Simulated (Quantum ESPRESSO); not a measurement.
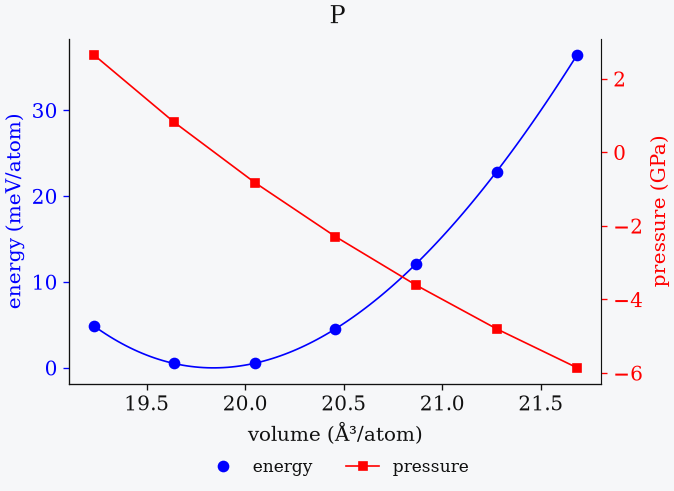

The figure shows the energy and pressure against volume for P, space group Cmce (No. 64).

Cell as given: a = 5.708 Å, b = 5.708 Å, c = 4.544 Å, α = 90.00°, β = 90.00°, γ = 146.44°; 4 atoms.

Calculation (Quantum ESPRESSO 7.5): plane-wave DFT, no spin polarisation; energies at scaled volumes of the given cell, shape and fractions fixed, counted from the fit's minimum, third-order Birch-Murnaghan fit. Level: LDA.

- k mesh: 8×8×6
- occupations: Fermi–Dirac
- smearing width: 0.05 eV
- potentials: PseudoDojo 0.4.1 SR LDA standard
- wave cutoff: 653.1 eV
- density cutoff: 2612 eV

The numbers behind the figure:

```
volume (Å³/atom)  energy (meV/atom)  pressure (GPa)
           19.23               4.92            2.66
           19.64               0.51            0.82
           20.05               0.54           -0.82
           20.46               4.55           -2.29
           20.87              12.12           -3.61
           21.28              22.88           -4.80
           21.69              36.51           -5.86
```

Limits of the calculation: the atomic fractions, and in a volume scan the shape, are frozen while scaling, which makes layered, chain and framework solids too stiff.

Cost: the LDA equation of state behind this (4 atoms in its input) took 11 min (wall time) on one thread of Arm Neoverse V1. The command was `OMP_NUM_THREADS=1 pw.x -in pw.in > pw.out`. The host was shared with other jobs, which can slow a run.
